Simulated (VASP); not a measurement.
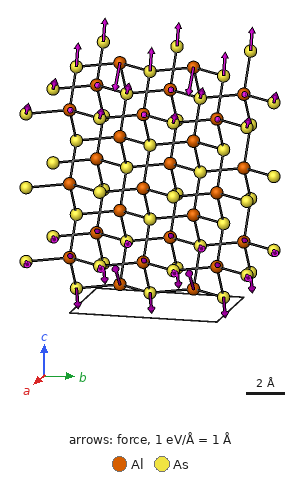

Starting geometry of a slab of composition AlAs with the computed forces as purple arrows. Style: ball-and-stick. Shown: the 1 × 2 repeat of the cell, outlined in the plane, without the vacuum, slightly off an axis.

The run lets the atoms move in a fixed cell.

These are results of Kohn-Sham DFT of a periodic cell, PBEsol, VASP PAW PBE potentials, recommended in VASP, not measurements.

Input
```
  PREC = Accurate
  ENCUT = 520
  EDIFF = 1E-6
  ISMEAR = 0
  SIGMA = 0.05
  LREAL = False
  LASPH = True
  NELM = 80
  ALGO = Normal
  ISIF = 2
  LWAVE = False
  LCHARG = False
  LDIPOL = True
  IDIPOL = 3
  DIPOL = 0.5 0.5 0.500
  GGA = PS
  IBRION = 2
  NSW = 100
  EDIFFG = -0.015
  KPAR = 8
```

Run as
```bash
cat potpaw_PBE.64/Al/POTCAR potpaw_PBE.64/As/POTCAR > POTCAR
mpirun -np 8 vasp_std > vasp.out
```

### Is this structure relaxed? If not, where do the atoms go?

It isn't relaxed: the largest force vector, on Al atoms, is 1.75 eV/Å. The final displacements follow the starting forces only in part (cosine between the two patterns 0.85). After 19 geometry steps the energy has fallen by 1.463 eV per cell of the calculation. Largest force component: 1.3 eV/Å at the start, 0.012 eV/Å at the end. The largest moves relative to the structure's centre, 0.58 Å, are those of Al atoms. By element the largest moves are Al 0.58 Å, As 0.29 Å. The cell stays as it was. Some distances before and after: Al–As 2.451 → 2.489 Å, Al–As 2.451 → 2.424 Å, Al–As 2.451 → 2.456 Å. Among the angles between lasting bonds that change: Al–As–Al 109.5° → 88.2°, Al–As–Al 109.5° → 93.8°, As–Al–As 109.5° → 124.1°.

The PBEsol relaxation behind this (14 atoms in its input) took 15 min on 8 MPI ranks of Intel Xeon Platinum 8488C (Sapphire Rapids). The host was shared with other jobs, which can slow a run.
